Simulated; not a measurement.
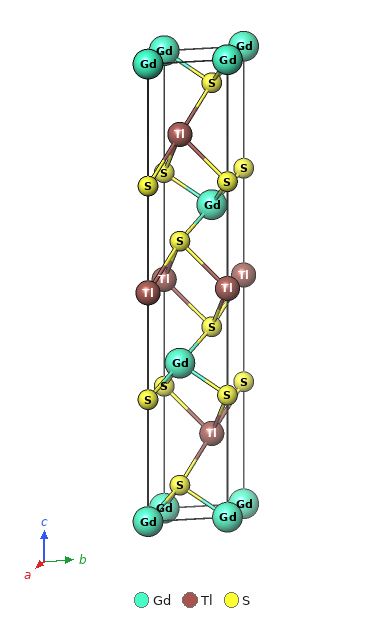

View slightly off an axis, drawn as a ball-and-stick model. One conventional unit cell is framed, with atoms on its boundary repeated.

What is the chemical formula?

GdTlS₂. The cell holds 3 Gd, 3 Tl, 6 S, counting shared atoms by their share.

What are the crystal system and the lattice centring?

Rhombohedral (trigonal R) lattice; the crystal system is trigonal.

Space group?

R-3m (No. 166), with Gd on 3a, Tl on 3b and S on 6c.

In how many dimensions do the bonds extend?

The bonds build a three-dimensional framework.

Origin of the cell: a structure listed in the Materials Project. The cell was then strained or its atoms displaced on purpose. A calculation with the program used it as input.

At this level of theory the cell isn't at rest (compressed, at 4 GPa), so its distances can differ from those at equilibrium, the more so the softer the solid.

The run behind this (4 atoms in its input) needed 37 s of wall time on 2 threads of Arm Neoverse V1, with a peak memory of 0.79 GiB. The host was shared, and the program was a development build.
